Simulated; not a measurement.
The structure in question:

```
Al Ga As
1.0
     4.09205    0.00000    0.00000
    -2.04602    3.54382    0.00000
     0.00000    0.00000   19.47793
Al Ga As
3 3 6
Direct
  0.00000 0.00000 0.00096
  0.66667 0.33333 0.33429
  0.33333 0.66667 0.66762
  0.33333 0.66667 0.16707
  0.00000 0.00000 0.50040
  0.66667 0.33333 0.83374
  0.66667 0.33333 0.20795
  0.33333 0.66667 0.04069
  0.33333 0.66667 0.54128
  0.00000 0.00000 0.37403
  0.00000 0.00000 0.87462
  0.66667 0.33333 0.70736
```

**Interpret the file: composition, symmetry and coordination.**

The solid is AlGaAs2. Its lattice is rhombohedral (trigonal R), its space group R3m (No. 160). It has 12 atoms to the cell (3 Al, 3 Ga, 6 As). The coordination shell of Al holds four As in a tetrahedral arrangement at 2.46 to 2.49 Å. The coordination shell of Ga holds four As in a tetrahedral arrangement at 2.46 to 2.49 Å. As takes two kinds of site: 3a with three Ga and one Al in a tetrahedral arrangement (2.49 Å to Ga, 2.46 Å to Al); 3a with three Al and one Ga in a tetrahedral arrangement (2.49 Å to Al, 2.46 Å to Ga). The bonds build a three-dimensional framework.

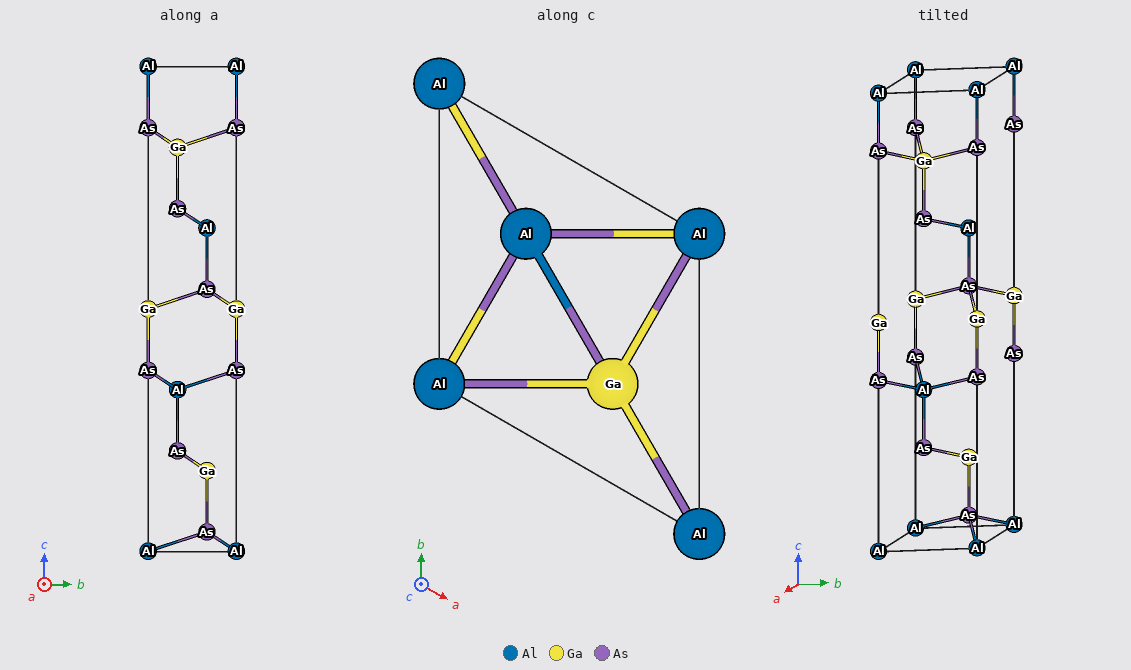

View along the a axis, along the c axis and slightly off an axis, drawn as a ball-and-stick model. The lines enclose the conventional unit cell; boundary atoms appear with their images.

Provenance: a structure listed in the Materials Project. It was relaxed with DFT r2SCAN, scalar-relativistic, plane waves, PAW under a constraint or pressure on the cell, so some stress remains.

Cost: the r2SCAN cell relaxation behind this (12 atoms in its input) needed 5.5 min of wall time on one thread of AMD EPYC 9R45 (Zen 5), with a peak memory of 1.4 GiB. Launch command: `dft run input.yaml --threads 1 --pin off --max-ram 2560MiB --backend cpu --events-out ev --progress --plain --runs-dir out`. The host was shared, so the time is rough. The program was a development build.
